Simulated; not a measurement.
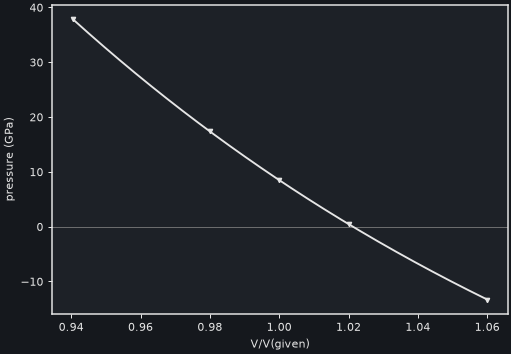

The plot gives the computed pressure against V/V(given).

Computed with an electronic-structure code: periodic Kohn-Sham DFT of a crystal at fixed atoms, scaled to the stated factor times the given cell; pressure positive in compression, energy less spherical unpolarised free atoms. Level: PBE.

### For which of these solids was it computed?
A. WC, P-6m2 (No. 187), 10.3 Å³/atom
B. InSb, Pmm2 (No. 25), 25.1 Å³/atom
C. LaMg, Pm-3m (No. 221), 31.2 Å³/atom

A, WC: pressure from −13.3 GPa to 37.8 GPa. The others give: InSb, pressure from 6.682 GPa to 13.759 GPa; LaMg, pressure from −1.447 GPa to 1.993 GPa.

For InSb, limits of the calculation: field gradient without spin-orbit coupling on heavy atoms; no gap: field gradients move with the k mesh; no spin-orbit coupling on heavy atoms; the volumes run don't bracket the minimum of the energy, so any equilibrium value is extrapolated; the atomic fractions, and in a volume scan the shape, are frozen while scaling, which makes layered, chain and framework solids too stiff.

For LaMg, limits of the calculation: no spin-orbit coupling on heavy atoms.

For WC, limits of the calculation: field gradient without spin-orbit coupling on heavy atoms; no gap: field gradients move with the k mesh; no spin-orbit coupling on heavy atoms; the atomic fractions, and in a volume scan the shape, are frozen while scaling, which makes layered, chain and framework solids too stiff.

Timing: 15 timed runs behind this (inputs of 2 atoms) needed 3.2 to 34 s of wall time each (median 6.5 s), on one thread (processor not recorded). The program was a development build.
